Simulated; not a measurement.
Input structure:

```cif
data_structure
_symmetry_space_group_name_H-M 'P 1'
_symmetry_Int_Tables_number 1
_cell_length_a 2.4449
_cell_length_b 2.4449
_cell_length_c 9.9972
_cell_angle_alpha 88.808
_cell_angle_beta 87.664
_cell_angle_gamma 60.000
_cell_volume 51.71
loop_
_atom_site_label
_atom_site_type_symbol
_atom_site_fract_x
_atom_site_fract_y
_atom_site_fract_z
_atom_site_occupancy
C1 C 0.11112 0.66667 0.33328 1
C2 C 0.55556 0.00000 0.66662 1
C3 C 0.83334 0.33333 0.99995 1
C4 C 0.16666 0.66667 0.00005 1
C5 C 0.44444 0.00000 0.33338 1
C6 C 0.88888 0.33333 0.66672 1
```

Characterise the structure given above.

Answer. The element is carbon. The atoms follow space group P-1 (No. 2); the Bravais lattice is primitive triclinic. The cell holds six atoms. C is surrounded by three C in a trigonal planar arrangement at 1.41 Å. The contacts within bonding distance build C layers parallel to (001).

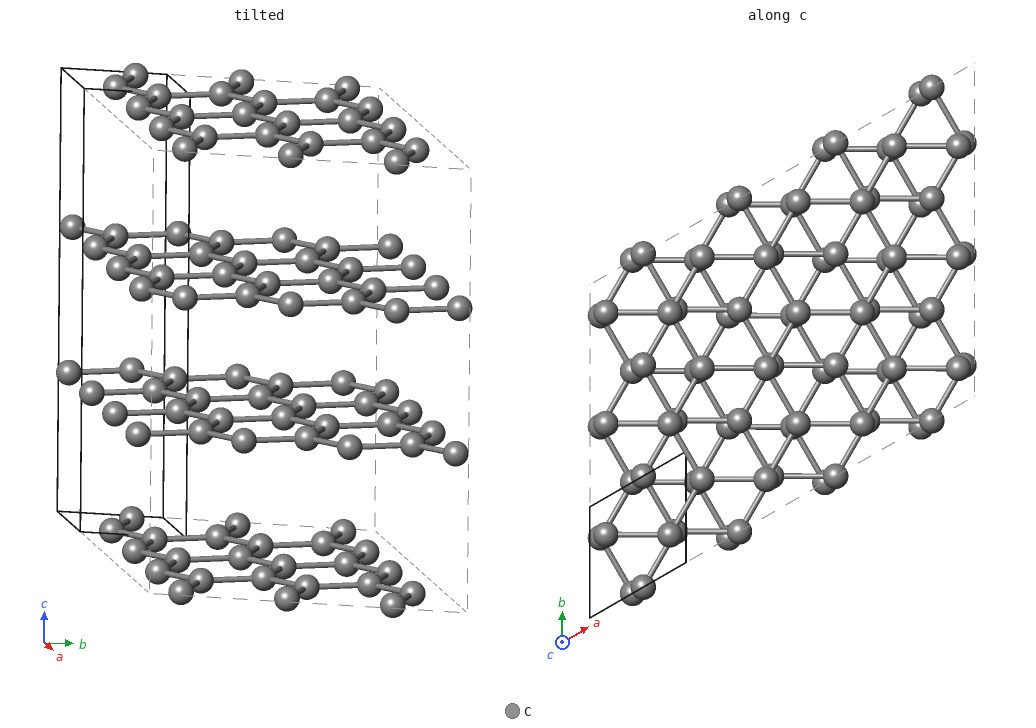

View slightly off an axis and along the c axis, drawn as a ball-and-stick model. The drawing covers 4×3×1 cells, and the solid lines enclose one conventional unit cell.

It goes back to a structure listed in the Materials Project. The cell was then strained or its atoms displaced on purpose. It went into a calculation with the program.

The LDA single point behind this (6 atoms in its input) needed 14 s of wall time on 2 threads of Intel Xeon at 2.5 GHz (Skylake/Cascade Lake), with a peak memory of 0.44 GiB. Command: `dft run input.yaml --threads 2 --pin off --max-ram 5120MiB --backend cpu --events-out ev --progress --plain --runs-dir out`. The host was shared with other jobs. The program was a development build.
